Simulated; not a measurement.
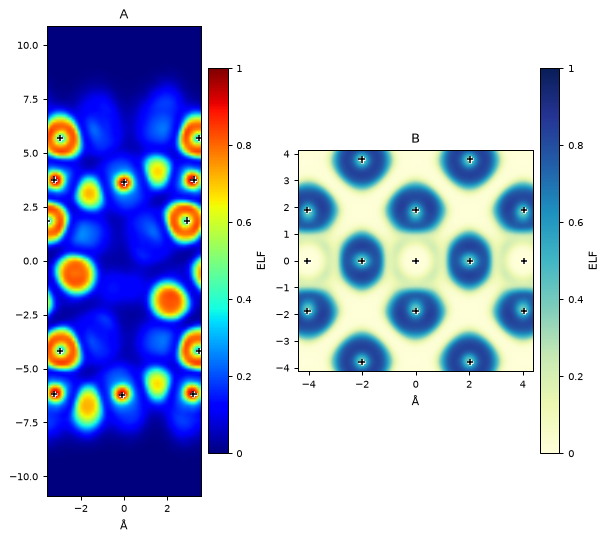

The electron localisation function of 2 systems, each on a plane through atoms (crosses mark nuclei in the plane).

Theory: DFT LDA, scalar-relativistic, plane waves, PAW.

System 1: CuO (slab), the (110) plane of the calculation cell, a cut from vacuum to vacuum. Computed without spin polarisation.

```cif
data_structure
_symmetry_space_group_name_H-M 'P 1'
_symmetry_Int_Tables_number 1
_cell_length_a 2.8528
_cell_length_b 5.7949
_cell_length_c 28.6583
_cell_angle_alpha 90.000
_cell_angle_beta 90.000
_cell_angle_gamma 90.096
_cell_volume 473.76
loop_
_atom_site_label
_atom_site_type_symbol
_atom_site_fract_x
_atom_site_fract_y
_atom_site_fract_z
_atom_site_occupancy
O1 O 0.49333 0.54404 0.26665 1
Cu1 Cu 0.99277 0.35679 0.28331 1
Cu2 Cu 0.49278 0.84052 0.28477 1
O2 O 0.49219 0.15202 0.30096 1
O3 O 0.49152 0.78859 0.35412 1
Cu3 Cu 0.99096 0.60173 0.37332 1
Cu4 Cu 0.49108 0.10066 0.36865 1
O4 O 0.49033 0.40625 0.39131 1
O5 O 0.49020 0.03887 0.43506 1
Cu5 Cu 0.98959 0.84960 0.45689 1
Cu6 Cu 0.48952 0.34711 0.45689 1
O6 O 0.48899 0.65842 0.47815 1
O7 O 0.48855 0.27993 0.52185 1
Cu7 Cu 0.98796 0.08876 0.54311 1
Cu8 Cu 0.48803 0.59124 0.54311 1
O8 O 0.48734 0.89948 0.56494 1
O9 O 0.48723 0.53211 0.60869 1
Cu9 Cu 0.98660 0.33662 0.62668 1
Cu10 Cu 0.48647 0.83770 0.63135 1
O10 O 0.48604 0.14977 0.64588 1
O11 O 0.48537 0.78634 0.69904 1
Cu11 Cu 0.98479 0.58157 0.71669 1
Cu12 Cu 0.48478 0.09783 0.71523 1
O12 O 0.48424 0.39432 0.73335 1
```

System 2: SnF$_{4}$, the (100) plane of the conventional cell. Space group I4/mmm.

```
Sn F
1.0
     4.04136    0.00000    0.00000
     0.00000    4.04136    0.00000
     0.00000    0.00000    7.57023
Sn F
2 8
Direct
  0.00000 0.00000 0.00000
  0.50000 0.50000 0.50000
  0.00000 0.00000 0.24865
  0.50000 0.50000 0.74865
  0.00000 0.00000 0.75135
  0.50000 0.50000 0.25135
  0.00000 0.50000 0.00000
  0.50000 0.00000 0.50000
  0.50000 0.00000 0.00000
  0.00000 0.50000 0.50000
```

Match each panel to its system.

Answer. Panel A is system 1, CuO: the plane holds Cu and O. Panel B is system 2, SnF$_{4}$: the plane holds Sn and F. Sn–F (1.88 Å): the ELF peaks at about 0.75 in the valence shell of F, 0.6 Å from its nucleus, and is about 0.25 at the midpoint (no shared electron pair shows on this line).

Wall times: LDA cell relaxation (5 atoms), 54 s on 2 threads of AMD EPYC (Zen 3); LDA relaxation (24 atoms), 23 min on 2 threads of Arm Neoverse V2. Launch command: `dft run input.yaml --threads 2 --pin off --max-ram 5120MiB --backend cpu --events-out ev --progress --plain --runs-dir out`. Each time covers all that its run computed. The hosts were shared with other jobs. The program was a development build.
